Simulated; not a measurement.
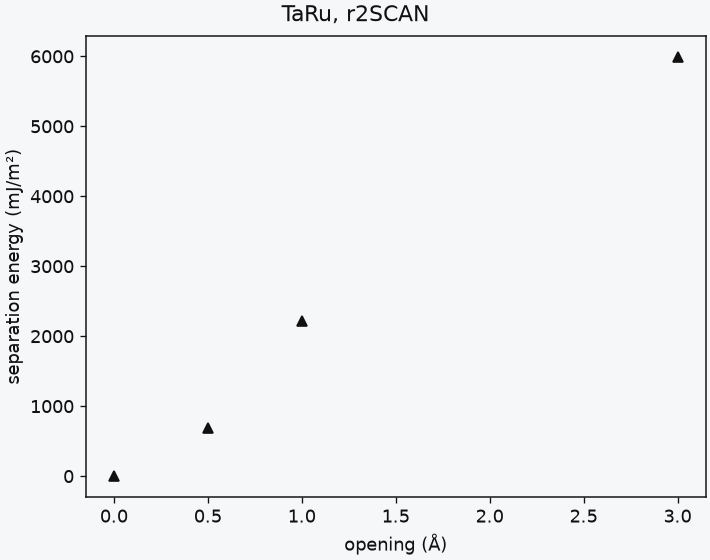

The plot gives the computed separation energy against opening for TaRu, space group Pm-3m (No. 221).

Structure:
```xyz
6
Lattice="0.0000 -3.1549 0.0000 0.0000 0.0000 -3.1549 9.4646 0.0000 0.0000" Properties=species:S:1:pos:R:3 pbc="T T T"
Ta    0.7886   -1.5774   -1.5774
Ta    3.9434   -1.5774   -1.5774
Ta    7.0983   -1.5774   -1.5774
Ru    2.3660   -3.1549    0.0000
Ru    5.5209   -3.1549    0.0000
Ru    8.6757   -3.1549    0.0000
```

Computed with an electronic-structure code: rigid opening of a crystal across a plane by lengthening cell vector c along the normal, one cut a cell, unrelaxed, by plane-wave density functional theory with PAW datasets, free energies less that of the undisturbed cell; scalar-relativistic. Level: r2SCAN, no spin polarisation.

```
          setting                          value
      wave cutoff                         500 eV
           k mesh                        19×19×7
      occupations                       Gaussian
   smearing width                        0.15 eV
          k shift         (0, 0, 0) (mesh steps)
            start                        relaxed
height of the cut  0 (fraction of cell vector c)
```

From this curve and the settings, what does the calculation give for the traction at the same points?

The traction goes from −0.04 GPa at opening 0.0 Å to 6.67 GPa at 3.0 Å, not monotonically, with a high of 33.07 GPa at 1.0 Å.

```tsv
opening (Å)	traction (GPa)
0.0	-0.04
0.5	25.38
1.0	33.07
3.0	6.67
```

Run times: 4 of the runs behind this (r2SCAN single point; inputs of 6 atoms) took 30 to 73 s of wall time each, on 2 threads of AMD EPYC 9R45 (Zen 5). Launch command: `dft run input.yaml --threads 2 --pin off --max-ram 5120MiB --backend cpu --events-out ev --progress --plain --runs-dir out`. The hosts were shared, and the program was a development build.
